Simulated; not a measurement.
System: Sn, space group Fd-3m (No. 227).

The given structure:
```xyz
8
Lattice="-3.3281 -3.3281 0.0000 3.3281 -3.3281 0.0000 0.0000 0.0000 13.3126" Properties=species:S:1:pos:R:3 pbc="T T T"
Sn    0.0000    0.0000    2.4961
Sn    0.0000   -3.3281    5.8243
Sn    0.0000    0.0000    9.1524
Sn    0.0000   -3.3281   12.4806
Sn   -1.6641   -1.6641    4.1602
Sn    1.6641   -1.6641    7.4883
Sn   -1.6641   -1.6641   10.8165
Sn    1.6641   -1.6641    0.8320
```

How it was computed, with an electronic-structure code: rigid opening of a crystal across a plane by lengthening cell vector c along the normal, one cut a cell, unrelaxed, by plane-wave density functional theory with PAW datasets, free energies less that of the undisturbed cell; scalar-relativistic. Level: PBE, no spin polarisation.

wave cutoff 420 eV; k mesh 13×13×5; occupations Gaussian; smearing width 0.15 eV; k shift (0, 0, 0) (mesh steps); start relaxed; height of the cut 0 (fraction of cell vector c).

Describe the result: the separation energy and traction against opening. The opening takes the values 0.0, 0.5, 1.0, 2.0, 3.0 Å.

The separation energy rises from 0.0 mJ/m² at opening 0.0 Å to 1680.1 mJ/m² at 3.0 Å. The traction goes from 0.02 GPa at opening 0.0 Å to 0.89 GPa at 3.0 Å, not monotonically, with a high of 9.69 GPa at 1.0 Å.

```tsv
opening (Å)	separation energy (mJ/m²)	traction (GPa)
0.0	0.0	0.02
0.5	289.8	9.57
1.0	790.8	9.69
2.0	1468.5	3.89
3.0	1680.1	0.89
```

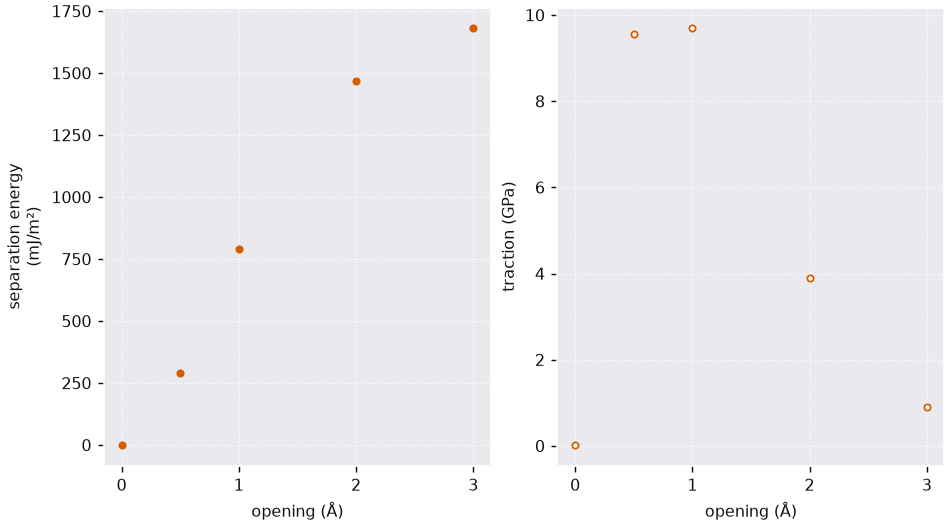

Timing: 5 of the runs behind this (PBE single point; inputs of 8 atoms) took 92 s to 2.9 min of wall time each (median 2.4 min), on 2 threads of Intel Xeon at 2.5 GHz (Skylake/Cascade Lake). Launch command: `dft run input.yaml --threads 2 --pin off --max-ram 5120MiB --backend cpu --events-out ev --progress --plain --runs-dir out`. The hosts were shared, so the times are rough. The program was a development build.
